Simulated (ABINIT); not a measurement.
# C: geometry relaxation (part 1 of 3)

The run: geometry relaxation of C (P6₃/mmc, 4 atoms in the cell). Method and program: Kohn-Sham DFT of a periodic cell, PBE, PseudoDojo NC SR PBE v0.5 stringent, no spin polarisation (ABINIT 10.8.3).

The structure derives from an entry of the Crystallography Open Database.

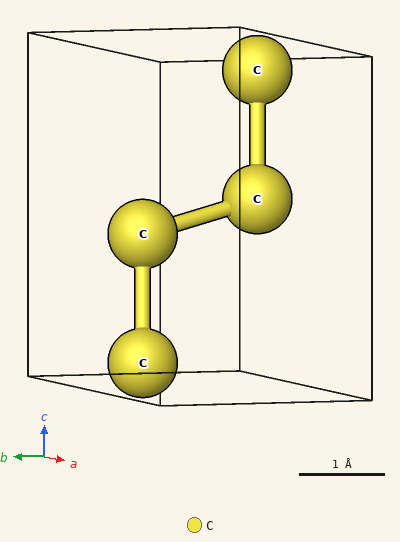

*The structure as given in the input (ball-and-stick view of the cell of the calculation, seen at an oblique angle). An atom can appear more than once, as a periodic image.*

### Results in brief

```json
{"quantity": "outcome", "value": "converged"}
{"quantity": "space group (tolerance 0.01 Å)", "value": "P6₃/mmc (194)"}
{"quantity": "electrons treated", "value": "16"}
{"quantity": "free energy", "value": "−655.0227 eV"}
{"quantity": "Fermi energy", "value": "12.230 eV"}
{"quantity": "gap on the k-point mesh", "value": "3.40 eV"}
{"quantity": "pressure", "value": "0.00 GPa"}
{"quantity": "final volume", "value": "22.86 Å³"}
{"quantity": "largest force (length of the vector) at the end", "value": "under 0.001 eV/Å"}
{"quantity": "final cell", "value": "a = 2.512 Å, b = 2.512 Å, c = 4.181 Å, α = 90.00°, β = 90.00°, γ = 120.00°"}
{"quantity": "hardware", "value": "4 threads of AMD EPYC (Zen 5), 32 GiB of memory available, shared host"}
```

### Input file
```
# Pseudopotentials
pp_dirpath "./"
pseudos "C.upf"

# Structure
acell 3*1.0
rprim
     4.7660782589     0.0000000000     0.0000000000
    -2.3830391295     4.1275448487     0.0000000000
     0.0000000000     0.0000000000     7.7830260169
ntypat 1
znucl 6
natom 4
typat 1 1 1 1
chkprim 0
chksymtnons 0
tolsym 1.0e-6
xred
            2/3            1/3   0.9375000000
            1/3            2/3   0.4375000000
            2/3            1/3   0.5625000000
            1/3            2/3   0.0625000000

# Plane-wave basis
ecut 41.0
ecutsm 0.5

# k points
kptopt 1
ngkpt 9 9 5
nshiftk 1
shiftk 0.0 0.0 0.0

# Exchange and correlation
ixc 11

# Bands and occupations
nband 12
occopt 3
tsmear 0.05 eV

# SCF cycle
nstep 80
tolvrs 1.0e-12

# Output
iomode 3
prteig 0
prtebands 0
prtwf 0
prtden 0

# Relaxation
ionmov 2
optcell 2
ntime 50
tolmxf 2.0e-5
dilatmx 1.08
```

Run as:
```bash
mpirun --bind-to none -np 4 abinit run.abi > log 2>&1
```

### The program's output
```
.Version 10.8.3 of ABINIT
 Symmetries : space group P6_3/m m c (#194); Bravais hP (primitive hexag.)
================================================================================
 Values of the parameters that define the memory need of the present run
     intxc =       0    ionmov =       2      iscf =       7    lmnmax =       4
     lnmax =       4     mgfft =      50  mpssoang =       2    mqgrid =    3001
     natom =       4  nloc_mem =       1    nspden =       1   nspinor =       1
    nsppol =       1      nsym =      24    n1xccc =    2501    ntypat =       1
    occopt =       3   xclevel =       2
       mpw =        2448          nfft =       45000          nkpt =          36
================================================================================
================================================================================

--------------------------------------------------------------------------------
------------- Echo of variables that govern the present computation ------------
--------------------------------------------------------------------------------
 -outvars: echo values of preprocessed input variables --------
            acell      1.0000000000E+00  1.0000000000E+00  1.0000000000E+00 Bohr
              amu      1.20110000E+01
          chkprim           0
      chksymtnons           0
          dilatmx      1.08000000E+00
             ecut      4.10000000E+01 Hartree
           ecutsm      5.00000000E-01 Hartree
           ionmov           2
              ixc          11
         kptrlatt        9    0    0      0    9    0      0    0    5
          kptrlen      3.89151301E+01
            natom           4
            nband          12
            ngfft          30      30      50
             nkpt          36
            nstep          80
             nsym          24
            ntime          50
           ntypat           1
           occopt           3
          optcell           2
           prtden           0
        prtebands           0
           prteig           0
            prtwf           0
            rprim      4.7660782589E+00  0.0000000000E+00  0.0000000000E+00
                      -2.3830391295E+00  4.1275448487E+00  0.0000000000E+00
                       0.0000000000E+00  0.0000000000E+00  7.7830260169E+00
          spgroup         194
           tolmxf      2.00000000E-05
           tolsym      1.00000000E-06
           tolvrs      1.00000000E-12
           tsmear      1.83746611E-03 Hartree
            typat      1  1  1  1
           xangst      1.2610499991E+00  7.2806755648E-01  3.8611874974E+00
                      -1.7639288479E-11  1.4561351130E+00  1.8018874988E+00
                       1.2610499991E+00  7.2806755648E-01  2.3167124984E+00
                      -1.7639288479E-11  1.4561351130E+00  2.5741249983E-01
            xcart      2.3830391294E+00  1.3758482829E+00  7.2965868908E+00
                      -3.3333424282E-11  2.7516965658E+00  3.4050738824E+00
                       2.3830391294E+00  1.3758482829E+00  4.3779521345E+00
                      -3.3333424282E-11  2.7516965658E+00  4.8643912606E-01
             xred      6.6666666667E-01  3.3333333333E-01  9.3750000000E-01
                       3.3333333333E-01  6.6666666667E-01  4.3750000000E-01
                       6.6666666667E-01  3.3333333333E-01  5.6250000000E-01
                       3.3333333333E-01  6.6666666667E-01  6.2500000000E-02
            znucl        6.00000

================================================================================

 chkinp: Checking input parameters for consistency.

================================================================================
== DATASET  1 ==================================================================

--- !DatasetInfo
iteration_state: {dtset: 1, }
dimensions: {natom: 4, nkpt: 36, mband: 12, nsppol: 1, nspinor: 1, nspden: 1, mpw: 2448, }
cutoff_energies: {ecut:  41.0, pawecutdg:  -1.0, }
electrons: {nelect:   1.60000000E+01, charge:   0.00000000E+00, occopt:   3.00000000E+00, tsmear:   1.83746611E-03, }
meta: {optdriver: 0, ionmov: 2, optcell: 2, iscf: 7, paral_kgb: 0, }
...

 Exchange-correlation functional for the present dataset will be:
  GGA: Perdew-Burke-Ernzerhof functional - ixc=11
  J.P.Perdew, K.Burke, M.Ernzerhof, PRL 77, 3865 (1996)

 Real(R)+Recip(G) space primitive vectors, cartesian coordinates (Bohr,Bohr^-1):
 R(1)=  4.7660783  0.0000000  0.0000000  G(1)=  0.2098161  0.1211374  0.0000000
 R(2)= -2.3830391  4.1275448  0.0000000  G(2)=  0.0000000  0.2422748  0.0000000
 R(3)=  0.0000000  0.0000000  7.7830260  G(3)=  0.0000000  0.0000000  0.1284847
 Unit cell volume ucvol=  1.5310926E+02 bohr^3
 Angles (23,13,12)=  9.00000000E+01  9.00000000E+01  1.20000000E+02 degrees

 getcut: wavevector=  0.0000  0.0000  0.0000  ngfft=  30  30  50
         ecut(hartree)=     47.822   => boxcut(ratio)=   2.02349

--- Pseudopotential description ------------------------------------------------
- pspini: atom type   1  psp file is ./C.upf
   6.00000   4.00000  171031                  znucl, zion, pspdat
12 -101130 1 -1 1248                          pspcod,pspxc,lmax,lloc,mmax
     nproj     2     2

   2.76061875E+02                                ecore*ucvol(ha*bohr**3)
--------------------------------------------------------------------------------

================================================================================

=== [ionmov= 2] Broyden-Fletcher-Goldfarb-Shanno method (forces)
================================================================================

--- Iteration: ( 1/50) Internal Cycle: (1/1)
--------------------------------------------------------------------------------

---SELF-CONSISTENT-FIELD CONVERGENCE--------------------------------------------

--- !BeginCycle
iteration_state: {dtset: 1, itime: 1, icycle: 1, }
solver: {iscf: 7, nstep: 80, nline: 4, wfoptalg: 0, }
tolerances: {tolvrs: 1.00E-12, }
...

     iter   Etot(hartree)      deltaE(h)  residm     vres2
 ETOT  1  -24.041801181193    -2.404E+01 9.859E-02 8.157E+01
 ETOT  2  -24.070730858332    -2.893E-02 7.101E-03 3.374E-01
 ETOT  3  -24.070761044129    -3.019E-05 1.038E-02 1.133E-02
 ETOT  4  -24.070761812325    -7.682E-07 3.425E-03 2.337E-04
 ETOT  5  -24.070761823907    -1.158E-08 3.814E-03 5.428E-07
 ETOT  6  -24.070761823941    -3.474E-11 8.135E-04 2.600E-09
 ETOT  7  -24.070761823941     7.105E-15 3.729E-04 1.926E-11
 ETOT  8  -24.070761823942    -4.619E-14 2.970E-04 1.535E-13

 At SCF step    8       vres2   =  1.53E-13 < tolvrs=  1.00E-12 =>converged.

 Cartesian components of stress tensor (hartree/bohr^3)
  sigma(1 1)=  1.61176708E-04  sigma(3 2)=  0.00000000E+00
  sigma(2 2)=  1.61176708E-04  sigma(3 1)=  0.00000000E+00
  sigma(3 3)= -6.83491278E-04  sigma(2 1)=  1.44603303E-13

--- !ResultsGS
iteration_state: {dtset: 1, itime: 1, icycle: 1, }
comment   : Summary of ground state results
lattice_vectors:
- [  4.7660783,   0.0000000,   0.0000000, ]
- [ -2.3830391,   4.1275448,   0.0000000, ]
- [  0.0000000,   0.0000000,   7.7830260, ]
lattice_lengths: [   4.76608,    4.76608,    7.78303, ]
lattice_angles: [ 90.000,  90.000, 120.000, ] # degrees, (23, 13, 12)
lattice_volume:   1.5310926E+02
convergence: {deltae: -4.619E-14, res2:  1.535E-13, residm:  2.970E-04, diffor: null, }
etotal    :  -2.40707618E+01
entropy   :   0.00000000E+00
fermie    :   4.67812254E-01
cartesian_stress_tensor: # hartree/bohr^3
- [  1.61176708E-04,   1.44603303E-13,   0.00000000E+00, ]
- [  1.44603303E-13,   1.61176708E-04,   0.00000000E+00, ]
- [  0.00000000E+00,   0.00000000E+00,  -6.83491278E-04, ]
pressure_GPa:   3.5417E+00
xred      :
- [  6.6667E-01,   3.3333E-01,   9.3750E-01,  C]
- [  3.3333E-01,   6.6667E-01,   4.3750E-01,  C]
- [  6.6667E-01,   3.3333E-01,   5.6250E-01,  C]
- [  3.3333E-01,   6.6667E-01,   6.2500E-02,  C]
cartesian_forces: # hartree/bohr
- [  9.88680606E-29,   7.74677519E-28,  -8.27590686E-04, ]
- [ -4.09596251E-28,  -4.97424512E-28,  -8.27590686E-04, ]
- [  1.55364095E-28,  -4.07725010E-29,   8.27590686E-04, ]
- [  1.55364095E-28,  -2.36480506E-28,   8.27590686E-04, ]
force_length_stats: {min:   8.27590686E-04, max:   8.27590686E-04, mean:   8.27590686E-04, }
...

 Integrated electronic density in atomic spheres:
 ------------------------------------------------
 Atom  Sphere_radius  Integrated_density
    1        2.00000          4.71078110
    2        2.00000          4.71078110
    3        2.00000          4.71078110
    4        2.00000          4.71078110

---OUTPUT-----------------------------------------------------------------------

 Cartesian coordinates (xcart) [bohr]
  2.38303912943333E+00  1.37584828290000E+00  7.29658689084375E+00
 -3.33334242815094E-11  2.75169656580000E+00  3.40507388239375E+00
  2.38303912943333E+00  1.37584828290000E+00  4.37795213450625E+00
 -3.33334242815094E-11  2.75169656580000E+00  4.86439126056250E-01
 Reduced coordinates (xred)
  6.66666666666667E-01  3.33333333333333E-01  9.37500000000000E-01
  3.33333333333333E-01  6.66666666666667E-01  4.37500000000000E-01
  6.66666666666667E-01  3.33333333333333E-01  5.62500000000000E-01
  3.33333333333333E-01  6.66666666666667E-01  6.25000000000000E-02
 Cartesian forces (fcart) [Ha/bohr]; max,rms= 8.27591E-04 4.77810E-04 (free atoms)
  9.88680605846310E-29  7.74677518890645E-28 -8.27590685960958E-04
 -4.09596250993471E-28 -4.97424512133975E-28 -8.27590685960958E-04
  1.55364095204420E-28 -4.07725009922993E-29  8.27590685960958E-04
  1.55364095204420E-28 -2.36480505764370E-28  8.27590685960958E-04
 Gradient of E wrt nuclear positions in reduced coordinates (gred)
 -4.71212914052018E-28 -2.96190974546983E-27  6.44115984017825E-03
  1.95216778678693E-27  1.07705808926175E-27  6.44115984017825E-03
 -7.40477436367457E-28  5.38529044630877E-28 -6.44115984017825E-03
 -7.40477436367457E-28  1.34632261157719E-27 -6.44115984017825E-03
 Scale of Primitive Cell (acell) [bohr]
  1.00000000000000E+00  1.00000000000000E+00  1.00000000000000E+00
 Real space primitive translations (rprimd) [bohr]
  4.76607825890000E+00  0.00000000000000E+00  0.00000000000000E+00
 -2.38303912950000E+00  4.12754484870000E+00  0.00000000000000E+00
  0.00000000000000E+00  0.00000000000000E+00  7.78302601690000E+00
 Unitary Cell Volume (ucvol) [Bohr^3]=  1.53109258154669E+02
 Angles (23,13,12)= [degrees]
  9.00000000000000E+01  9.00000000000000E+01  1.20000000000112E+02
 Lengths [Bohr]
  4.76607825890000E+00  4.76607825898380E+00  7.78302601690000E+00
 Stress tensor in cartesian coordinates (strten) [Ha/bohr^3]
  1.61176707962054E-04  1.44603302558736E-13  0.00000000000000E+00
  1.44603302558736E-13  1.61176707569341E-04  0.00000000000000E+00
  0.00000000000000E+00  0.00000000000000E+00 -6.83491278021789E-04
 Total energy (etotal) [Ha]= -2.40707618239415E+01

--- Iteration: ( 2/50) Internal Cycle: (1/1)
--------------------------------------------------------------------------------

---SELF-CONSISTENT-FIELD CONVERGENCE--------------------------------------------

--- !BeginCycle
iteration_state: {dtset: 1, itime: 2, icycle: 1, }
solver: {iscf: 7, nstep: 80, nline: 4, wfoptalg: 0, }
tolerances: {tolvrs: 1.00E-12, }
...

     iter   Etot(hartree)      deltaE(h)  residm     vres2
 ETOT  1  -24.071222695627    -2.407E+01 4.177E+03 2.537E+00
 ETOT  2  -24.071541199377    -3.185E-04 3.297E-01 2.070E-02
 ETOT  3  -24.071543136212    -1.937E-06 1.506E+00 9.047E-04
 ETOT  4  -24.071543194065    -5.785E-08 6.169E-03 7.720E-06
 ETOT  5  -24.071543194436    -3.712E-10 1.800E-03 3.452E-08
 ETOT  6  -24.071543194438    -1.499E-12 3.836E-04 4.506E-10
 ETOT  7  -24.071543194438    -1.208E-13 1.661E-04 3.430E-12
 ETOT  8  -24.071543194438     7.105E-15 1.476E-04 2.557E-14

 At SCF step    8       vres2   =  2.56E-14 < tolvrs=  1.00E-12 =>converged.

 Cartesian components of stress tensor (hartree/bohr^3)
  sigma(1 1)= -4.11029088E-05  sigma(3 2)=  0.00000000E+00
  sigma(2 2)= -4.11029092E-05  sigma(3 1)=  0.00000000E+00
  sigma(3 3)=  2.24309280E-04  sigma(2 1)=  1.39160806E-13
```
